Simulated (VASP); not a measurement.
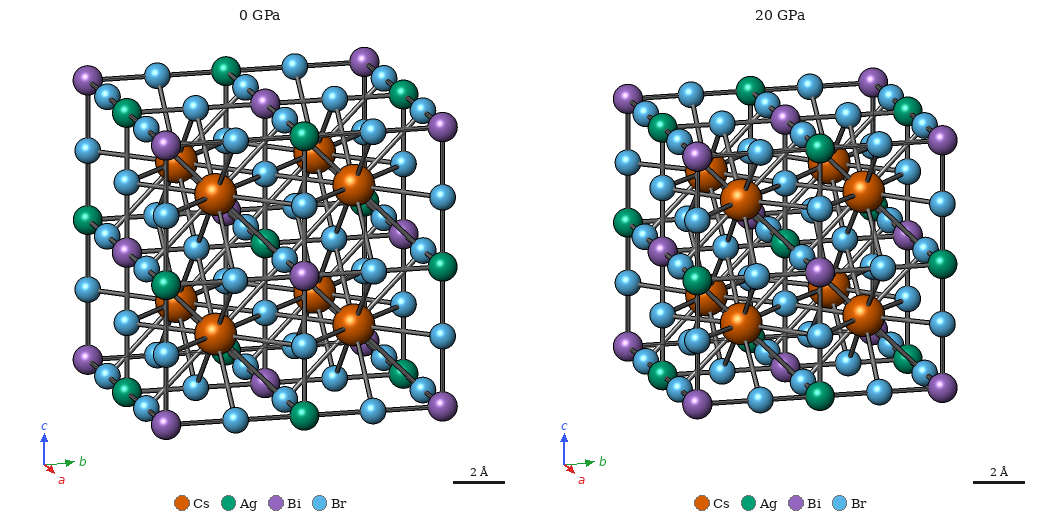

Cs2AgBiBr6, double perovskite (elpasolite, K₂NaAlF₆ type), space group Fm-3m (No. 225), relaxed (cell and atoms) under a series of hydrostatic pressures; the conventional cell is drawn at the lowest and the highest, to one scale (sticks follow a distance rule). The start was a measured structure from the Crystallography Open Database.

Alike in all runs: VASP 6.6.1; functional PBE; VASP's PAW PBE potentials, release 64 (Bi_d, Cs_sv, Ag, Br); cutoff 600 eV; k mesh 3 × 3 × 3 on the run's cell of 10 atoms; occupations fermi-dirac, width 0.05 eV; no spin polarisation; no spin-orbit coupling.

```tsv
pressure (GPa)	volume (Å³/atom)	a (Å)
0.0	37.746	11.472
2.0	34.940	11.181
5.0	?	?
10.0	29.554	10.574
20.0	26.270	10.167
```

What equation of state do the given rows imply, and what volume does it predict for the missing row?

Answer. The fit gives V0 = 37.76 Å³/atom, B0 = 22 GPa and B0′ = 5.1, which puts the volume at 5.0 GPa at 32.35 Å³/atom. The run gave volume 32.336 Å³/atom; a 10.896 Å.

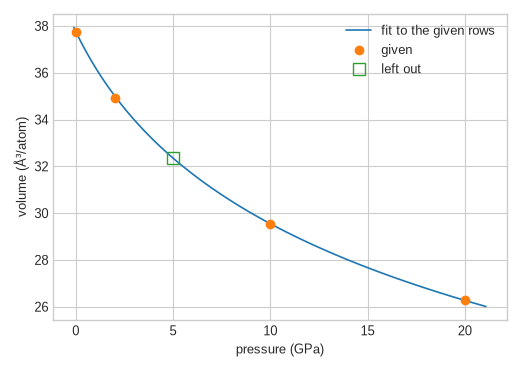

Volume against pressure, with the fit. The structure was kept in its own symmetry, so a change to another phase within this range wouldn't be seen. The gaps aren't listed, since this mesh can miss the band edges.

Caveat: spin-orbit coupling is left out, which matters for Bi, in volumes and forces too.

Time and hardware: 5 timed runs behind this (PBE cell relaxation; inputs of 10 atoms) took 16 to 34 min of wall time each (median 25 min), on one MPI rank of Intel Xeon Platinum 8259CL (Skylake/Cascade Lake). Launch command: `mpirun -np 1 vasp_std > vasp.out`. The hosts were shared, so the times are rough.
